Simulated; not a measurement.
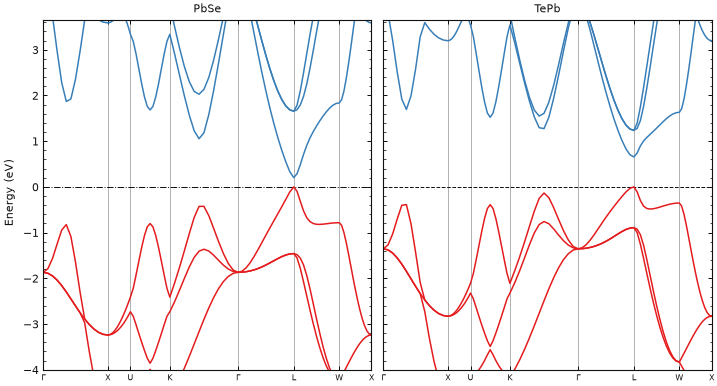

Band structures of two compounds with space group Fm-3m and 2 atoms in the cell that differ in one element, each in its own cell. Zero is the valence-band top, or the Fermi level for a metal. Computed with an electronic-structure code: DFT, PBEsol, all-electron LAPW, scalar-relativistic, no spin polarisation.

What does putting Te in place of Se do to the gap?

Answer. Gaps along the path: PbSe 0.20 eV (direct), at 28.7 Å³ per atom; TePb 0.66 eV (direct), at 33.6 Å³ per atom. Going from Se to the heavier Te widens the gap by 0.45 eV.

Spin-orbit coupling is left out, which matters for Pb and Te.

Run times: of two timed runs behind this, the shorter needed 19 s of wall time and the longer 25 s, on one thread of Arm Neoverse V2 or Intel Xeon Platinum 8375C (Ice Lake). Shared hosts; development build.
